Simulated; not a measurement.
Cell and atoms:

```cif
data_structure
_symmetry_space_group_name_H-M 'P 1'
_symmetry_Int_Tables_number 1
_cell_length_a 4.9261
_cell_length_b 4.9261
_cell_length_c 4.9261
_cell_angle_alpha 90.000
_cell_angle_beta 90.000
_cell_angle_gamma 90.000
_cell_volume 119.54
loop_
_atom_site_label
_atom_site_type_symbol
_atom_site_fract_x
_atom_site_fract_y
_atom_site_fract_z
_atom_site_occupancy
Ce1 Ce 0.00000 0.00000 0.00000 1
N1 N 0.50000 0.00000 0.00000 1
Ce2 Ce 0.00000 0.50000 0.50000 1
N2 N 0.50000 0.50000 0.50000 1
Ce3 Ce 0.50000 0.00000 0.50000 1
N3 N 0.00000 0.00000 0.50000 1
Ce4 Ce 0.50000 0.50000 0.00000 1
N4 N 0.00000 0.50000 0.00000 1
```

### Interpret the file: composition, symmetry and coordination.

Formula: CeN. The lattice is face-centred cubic and the space group Fm-3m (No. 225). The structure type is rock salt (NaCl type). With Z = 4, the cell contains 4 Ce, 4 N. The polyhedra are CeN6 octahedra; they share corners and edges. Each Ce has six N in an octahedral arrangement at 2.46 Å. Each N atom is coordinated by six Ce in an octahedral arrangement at 2.46 Å. The bonds build a three-dimensional framework.

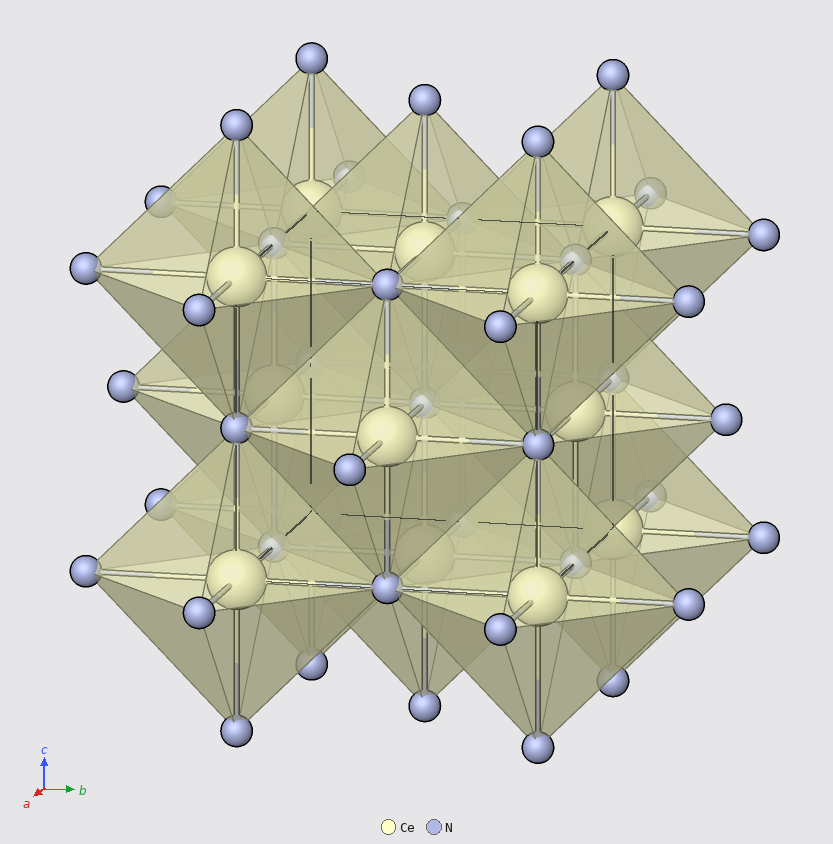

A polyhedral rendering, viewed slightly off an axis. The lines enclose the conventional unit cell; boundary atoms appear with their images. Some neighbours outside the box are added. Colours: cerium light yellow, nitrogen light blue.

Starting structure: a structure as deposited in the Crystallography Open Database. The cell was then strained or its atoms displaced on purpose. It went into a calculation with the program.

At this level of theory the cell isn't at rest (compressed, at 13 GPa), so its distances can differ from those at equilibrium, the more so the softer the solid.

Cost: the run behind this (2 atoms in its input) took 37 s of wall time on one thread (processor not recorded). Command: `dft run input.yaml --threads 1 --pin off --max-ram 3072MiB --backend cpu --events-out ev --progress --plain --runs-dir out`. The program was a development build.
